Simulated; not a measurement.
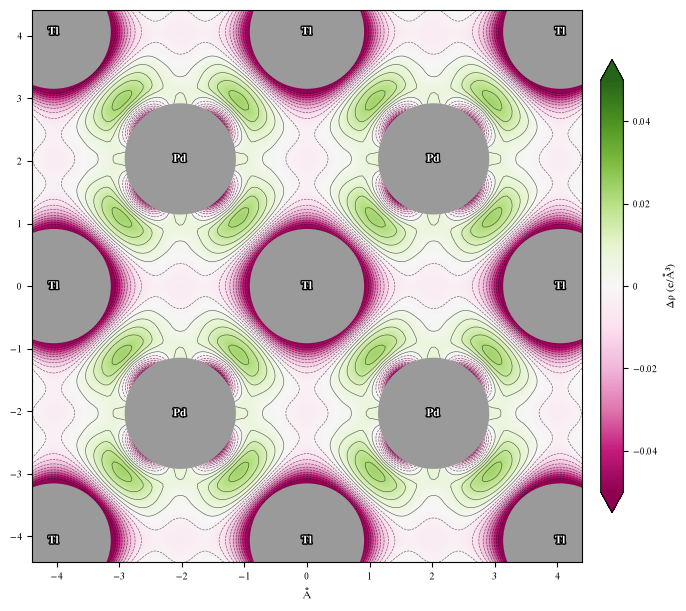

*TlPd$_{3}$. Density of the crystal less the densities of its Tl sublattice and of the rest (Pd), each computed alone with the atoms in place (the rest without spin, the Tl sublattice without): a map on the (100) plane of the conventional cell, with grey discs over the atomic cores. Cores are masked to 0.9 Å (Tl) and 0.9 Å (Pd).*

Space group P4/mmm; the calculation finds a residual pressure of about 3 GPa at this fixed cell. The cell comes from a database of computed structures, not from a measurement.

Theory: DFT PBE, scalar-relativistic, plane waves, PAW.

Core electrons are frozen (PAW), so the fields are smoothed inside the atomic spheres.

How does charge move when the Tl sublattice is put in?

Answer. Over the whole cell, outside the masked cores, the largest gain, 0.02 e/Å³, lies 1.3 Å from a palladium nucleus and 1.6 Å from a thallium one, and the largest loss lies at the edge of the masked core of Tl.
About 0.5 e is rearranged for each Tl atom.
By Bader's partition Tl carries +0.45 e, so it gives electrons to the rest. Among metals such charges hang on how the charge between the atoms is shared out.

How much energy binds the Tl sublattice to the rest, with both frozen?

Answer. E(crystal) − E(Tl sublattice) − E(rest) is −3.2 eV for each Tl atom (negative: bound). The references are the frozen sublattices, not the elements, so this isn't a formation energy. A moment in a sublattice run without spin would make it less negative.

Run times: 45 s (whole crystal), 27 s (the rest) and 8.5 s (sublattice Tl), on 1 thread of Arm Neoverse N1, on a shared host.
